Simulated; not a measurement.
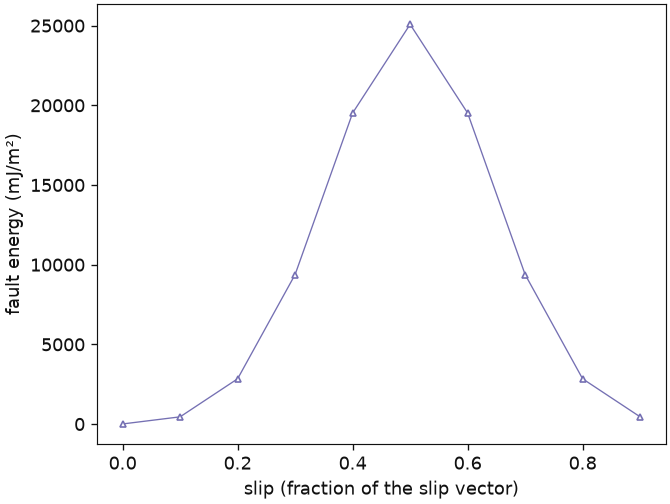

The plot gives the computed fault energy against slip.

Computed with an electronic-structure code: rigid slide of a crystal across a plane by tilting cell vector c, one fault a cell, unrelaxed, by plane-wave density functional theory with PAW datasets, free energies less that of the undisturbed cell, pressure positive in compression; scalar-relativistic. Level: r2SCAN, no spin polarisation.

For which of these solids was it computed?
A. HfO₂, Fm-3m (No. 225), 10.8 Å³/atom
B. Ti₂O, P-3m1 (No. 164), 12.1 Å³/atom
C. BAs, F-43m (No. 216), 13.7 Å³/atom

Answer. A, HfO₂: fault energy from 0.0 mJ/m² to 25073.3 mJ/m². The others give: BAs, fault energy from 0.0 mJ/m² to 4662.3 mJ/m²; Ti₂O, fault energy from 0.0 mJ/m² to 2445.2 mJ/m².

For BAs, limits of the calculation: gap closes along the scan on a mesh chosen for the insulator; odd k mesh can miss points on the zone edge.

For HfO₂, limits of the calculation: atoms far too close at some points of the scan; odd k mesh can miss points on the zone edge.

For Ti₂O, limits of the calculation: no spin polarisation, a magnetic state may lie lower.

Cost: 22 of the runs behind this (r2SCAN single point; inputs of 6 to 15 atoms) took 9.7 s to 6.1 min of wall time each (median 35 s), on 2 threads of various AMD EPYC, Arm Neoverse and Intel Xeon processors. The hosts were shared, so the times are rough. The program was a development build.
